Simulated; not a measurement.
Mo₁₃S₂₄ (cell charge +1, with a compensating background) (cell with a defect)

Input

```
crystal:
  lattice:
    - [3.1494702786, 5.4550425393, -6.6451646516]
    - [3.1494702785, -5.4550425393, -6.6451646516]
    - [-6.298940557, 1.0e-10, -6.6451646516]
  atoms:
    - { symbol: Mo, position: [0.5034111908, 0.499683807, 0.0007362726] }
    - { symbol: Mo, position: [0.1669828596, 0.1632554759, 0.6659303941] }
    - { symbol: Mo, position: [0.3333333333, 0.8395178471, 0.8271488196] }
    - { symbol: Mo, position: [0.3333333333, 0.3333333333, 0.3333333333] }
    - { symbol: Mo, position: [0.8271488196, 0.3333333333, 0.8395178471] }
    - { symbol: Mo, position: [0.499683807, 1.0007362726, 0.5034111908] }
    - { symbol: Mo, position: [0.1632554759, 0.6659303941, 0.1669828596] }
    - { symbol: Mo, position: [-0.0101174277, 0.9898825723, -0.0101174277] }
    - { symbol: Mo, position: [0.6767840944, 0.6767840944, 0.6767840944] }
    - { symbol: Mo, position: [0.0007362726, 0.5034111908, 0.499683807] }
    - { symbol: Mo, position: [0.6659303941, 0.1669828596, 0.1632554759] }
    - { symbol: Mo, position: [0.8395178471, 0.8271488196, 0.3333333333] }
    - { symbol: S, position: [0.4339192504, 0.5938581405, 0.7528052389] }
    - { symbol: S, position: [0.086783321, 0.2569748467, 0.4211332605] }
    - { symbol: S, position: [0.2563265891, 0.9202591631, 0.5842295134] }
    - { symbol: S, position: [0.2569748467, 0.4211332605, 0.086783321] }
    - { symbol: S, position: [0.7528052389, 0.4339192504, 0.5938581405] }
    - { symbol: S, position: [0.4211332605, 0.086783321, 0.2569748467] }
    - { symbol: S, position: [0.0871196979, 0.7390072962, 0.9098158754] }
    - { symbol: S, position: [0.9098158754, 0.0871196979, 0.7390072962] }
    - { symbol: S, position: [0.5938581405, 0.7528052389, 0.4339192504] }
    - { symbol: S, position: [0.9202591631, 0.5842295134, 0.2563265891] }
    - { symbol: S, position: [0.5842295134, 0.2563265891, 0.9202591631] }
    - { symbol: S, position: [0.7390072962, 0.9098158754, 0.0871196979] }
    - { symbol: S, position: [0.2455334062, 0.40969182, 0.5798833456] }
    - { symbol: S, position: [0.9138614278, 0.0728085262, 0.2327474163] }
    - { symbol: S, position: [0.0824371533, 0.7464075036, 0.4103400775] }
    - { symbol: S, position: [0.0728085262, 0.2327474163, 0.9138614278] }
    - { symbol: S, position: [0.5798833456, 0.2455334062, 0.40969182] }
    - { symbol: S, position: [0.2327474163, 0.9138614278, 0.0728085262] }
    - { symbol: S, position: [0.9276593705, 0.5795469687, 0.7568507913] }
    - { symbol: S, position: [0.7568507913, 0.9276593705, 0.5795469687] }
    - { symbol: S, position: [0.40969182, 0.5798833456, 0.2455334062] }
    - { symbol: S, position: [0.7464075036, 0.4103400775, 0.0824371533] }
    - { symbol: S, position: [0.4103400775, 0.0824371533, 0.7464075036] }
    - { symbol: S, position: [0.5795469687, 0.7568507913, 0.9276593705] }
    - { symbol: Mo, position: [0.8333333333, 0.8333333333, 0.8333333333], spin: 2.0 }
  host:
    lattice:
      - [3.1494702785, 0.0, 0.0]
      - [-1.5747351392, 2.7275212697, 0.0]
      - [0.0, 0.0, 6.6451646516]
    atoms:
      - { symbol: Mo, position: [0.0, 0.0, 0.0] }
      - { symbol: S, position: [0.3333333333, 0.6666666667, 0.2357795151] }
      - { symbol: S, position: [0.3333333333, 0.6666666667, 0.7642204849] }
total_charge: 1
basis:
  ecutwfc: 420
  xc_grid: 2
kpoints:
  mp_grid: { grid: [2, 2, 2], shift: [0.5, 0.5, 0.5] }
hamiltonian:
  xc: pbe
  dispersion: d3bj
scf:
  occupations: { method: gaussian, width: 0.01 }
output:
  forces: true
  stress: false
  eigenvalues: true
  populations: true
  charged_corrections:
    defect_position: [0.83333333, 0.83333333, 0.83333333]
    epsilon: [[14.1225, 0.0, 0.0], [0.0, 14.1225, 0.0], [0.0, 0.0, 4.6983]]
  write_density: true
  write_potential: true
  elf: true
  volumetric_format: npy
magnetization:
  spin_polarized: true
relax:
  adjacent_minimum: "off"
  f_tol: 0.025
  max_steps: 45
```

Launched as:

```sh
dft run input.yaml --threads 4 --pin off --max-ram 10240MiB --backend cpu --events-out ev --progress --plain --runs-dir out
```

The fields are those of the run's last geometry, not of the input's.

Spin-polarised.

Method: DFT PBE+D3(BJ), scalar-relativistic, plane waves, PAW.

The density is the valence pseudo-density of a PAW calculation; it isn't the true density close to the nuclei.

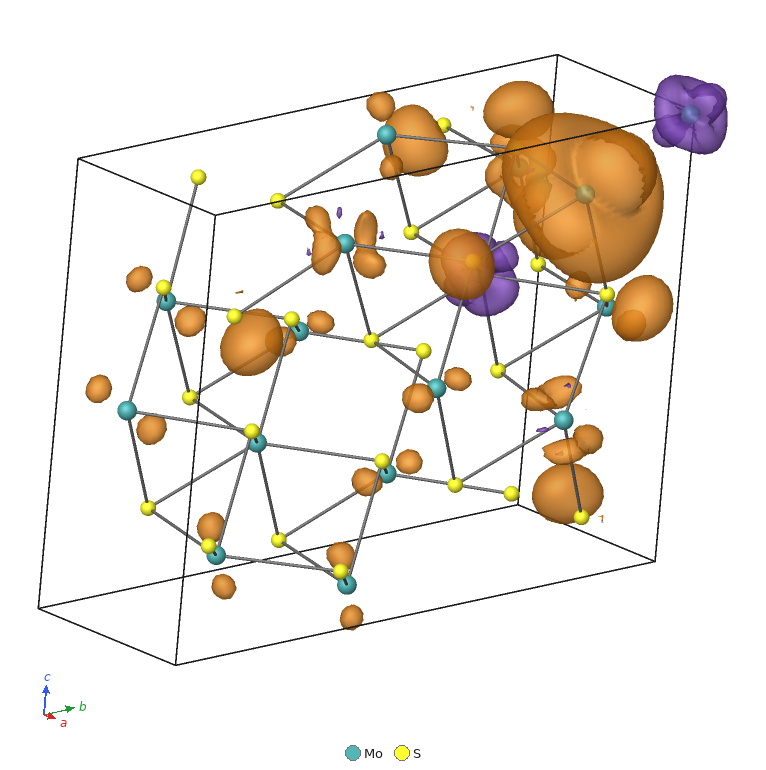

Figure 1. Isosurfaces of the spin density at +0.008 (orange) and −0.008 e/Å³ (purple), seen slightly off an axis. Sticks mark near contacts.

> Which atoms carry the moments, and with what signs?

The largest spin moments sit on Mo: +0.5 μB in one cell of 37 atoms: with much of the spin spread outside that site. The cell of the calculation (37 atoms) carries 1.0 μB of net spin moment.

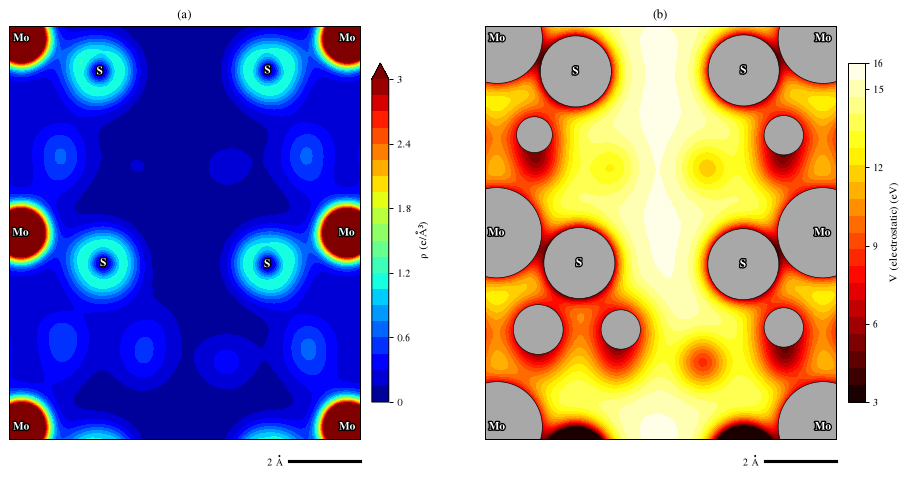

Figure 2. (a) valence electron density; (b) electrostatic potential (local pseudopotential plus Hartree) felt by an electron on the (110) plane of the calculation cell. Grey discs cover the atomic cores in the potential map.

> What do the fields say about this system?

The section cuts through Mo and S sites.
Mo–S (2.40 Å): the density is about 0.61 e/Å³ at the midpoint.
Mo–S (2.48 Å): ρ at the midpoint is about 0.51 e/Å³.
Between the atoms the lowest density in this plane is 0.008 e/Å³.
Outside the cores the potential energy rises away from the atoms and is highest about 2.2 Å from the nearest atoms; its zero is arbitrary.

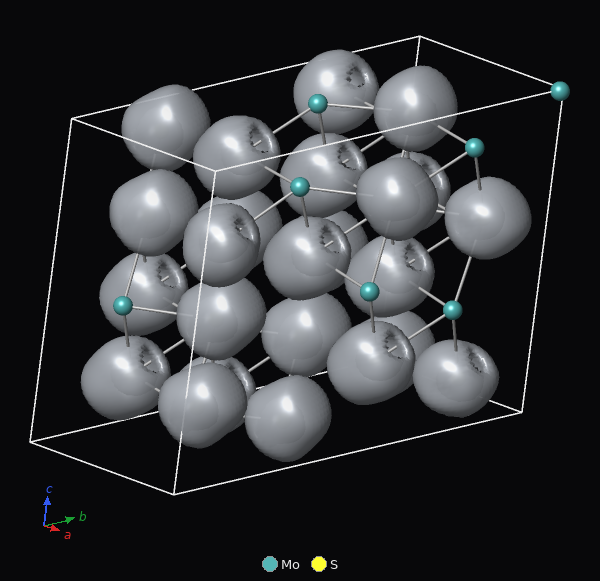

Figure 3. Isosurface of the ELF at 0.75 (grey), seen slightly off an axis. Only the valence region is drawn (cores and ρ < 0.01 e/Å³ removed). Sticks mark near contacts.

> What do the ELF domains correspond to?

The ELF exceeds this value in 24 regions wrapped around S (the valence shell of each), counted in one cell of 37 atoms. Regions shared between cells count once.


Mo–S (2.38 Å): the ELF peaks at about 0.85 in the valence shell of S, 0.8 Å from its nucleus, and is about 0.45 at the midpoint. Mo–S (2.44 Å): the ELF peaks at about 0.85 in the valence shell of S, 0.8 Å from its nucleus, and is about 0.45 at the midpoint.

Timing: the PBE+D3(BJ) relaxation behind this (37 atoms in its input) took 95 s on 4 threads of Intel Xeon Platinum 8488C (Sapphire Rapids), with a peak memory of 2.8 GiB. The machine was shared with other jobs. The program was a development build.
